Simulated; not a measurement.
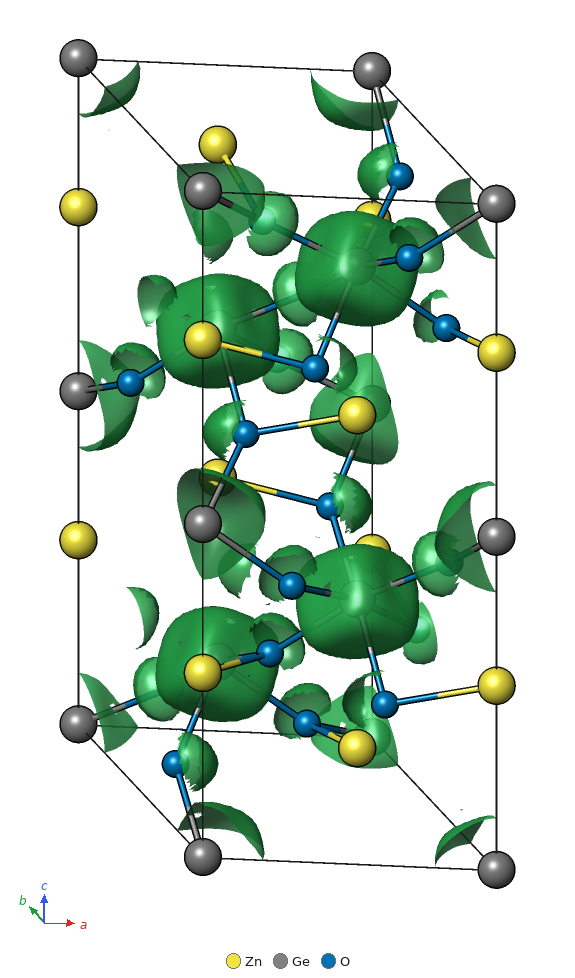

ZnGeO$_{3}$. Where the extra electron sits when 0.5 electron is added to the 10-atom cell of the calculation (uniform compensating background, atoms fixed); the change of density for each carrier, counted positive where the carrier is: green surfaces at +0.02, none at −0.02 1/Å³, in the conventional cell seen at an oblique angle (the regions close to the nuclei are left out). Cores are masked to 0.8 Å (Zn), 0.8 Å (Ge) and 0.6 Å (O).

Space group R3c. The cell comes from a database of computed structures, not from a measurement.

Computed with DFT PBE, scalar-relativistic, plane waves, PAW.

Core electrons are frozen (PAW), so the fields are smoothed inside the atomic spheres.

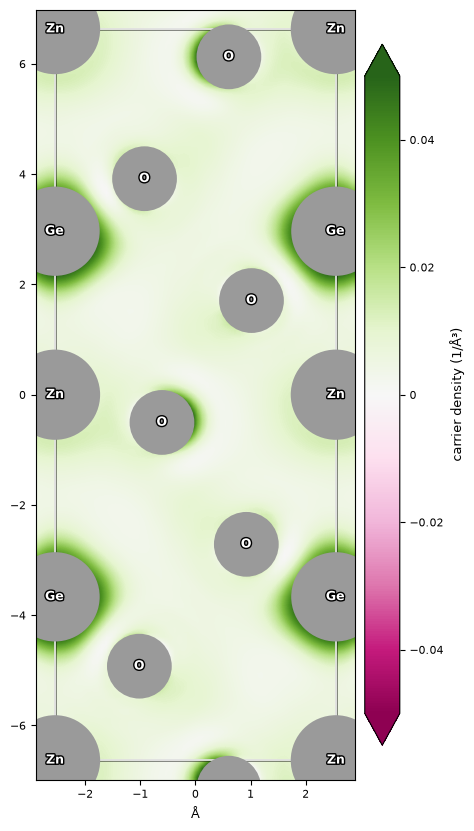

Also shown: a map on the (100) plane of the conventional cell, with grey discs over the atomic cores.

Describe the change of density.

Summed over atomic cells sized by the Bader volumes, the added electron divides as O about 60 %, Ge about 25 % and Zn about 15 %; the most favoured element is Ge, which fills 15 % of the volume.
- Over the whole cell, outside the cores, it is densest at the edge of the masked core of Ge.
- The counter-flow of charge adds up to under 0.1 e for each carrier.
- These are shares of the net change, screening included; the states that take the carrier can be more concentrated.

Run times: 81 s (electron) and 84 s (base cell), on 2 threads of Arm Neoverse N1, on a shared host.
